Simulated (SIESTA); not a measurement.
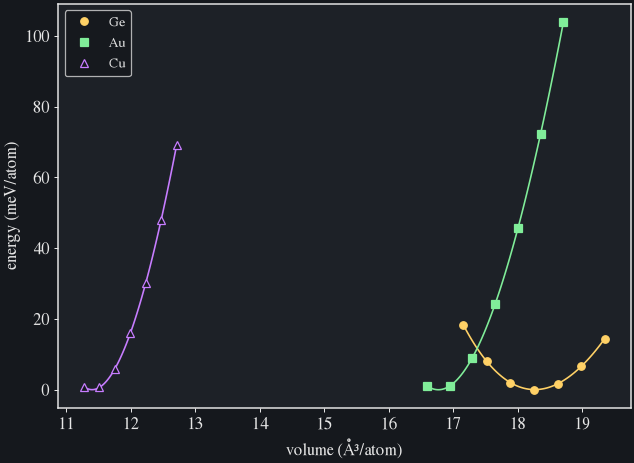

The plot gives the computed energy against volume, with one curve for each element, for Au, Cu and Ge (all in space group Cmcm (No. 63)).

Calculation (SIESTA 5.4.2): DFT in numerical atomic orbitals with pseudopotentials, no spin polarisation; energies at scaled volumes of the given cell, shape and fractions fixed, counted from the fit's minimum, third-order Birch-Murnaghan fit. Level: LDA.

```
       setting                                                                     value
   occupations                                                               Fermi–Dirac
smearing width                                                                   0.05 eV
    potentials  PseudoDojo 0.4 standard, converted to PSML, two zetas on semicore shells
```

Settings that differ: Ge: k mesh 10×10×6; Au: k mesh 11×11×6; Cu: k mesh 11×11×11.

> Order the curves by fitted equilibrium volume, smallest first.

Cu 11.403, Au 16.771, Ge 18.265 Å³/atom.

> Order the curves by fitted bulk modulus, smallest first.

Ge 78.8, Cu 184.1, Au 187.2 GPa.

Limits of the calculation: mulliken charges mean little with such far-reaching orbitals; short basis over semicore shells (Au, Cu); spin-orbit coupling left out, heavy elements (Au); the atomic fractions, and in a volume scan the shape, are frozen while scaling, which makes layered, chain and framework solids too stiff.

The computed values:

Ge:
| volume (Å³/atom) | energy (meV/atom) |
| --- | --- |
| 17.16 | 18.30 |
| 17.52 | 7.96 |
| 17.89 | 1.98 |
| 18.25 | −0.02 |
| 18.62 | 1.63 |
| 18.98 | 6.54 |
| 19.35 | 14.36 |

Au:
| volume (Å³/atom) | energy (meV/atom) |
| --- | --- |
| 16.59 | 1 |
| 16.94 | 1 |
| 17.30 | 9 |
| 17.65 | 24 |
| 18.00 | 46 |
| 18.36 | 72 |
| 18.71 | 104 |

Cu:
| volume (Å³/atom) | energy (meV/atom) |
| --- | --- |
| 11.27 | 0.86 |
| 11.51 | 0.61 |
| 11.75 | 5.80 |
| 11.99 | 15.87 |
| 12.23 | 30.08 |
| 12.47 | 47.95 |
| 12.71 | 69.14 |

Timing: 3 timed runs behind this (LDA equation of state; inputs of 2 atoms) took 3.7 to 13 min of wall time each, on one thread of various AMD EPYC, Arm Neoverse and Intel Xeon processors. The hosts were shared with other jobs, which can slow a run.
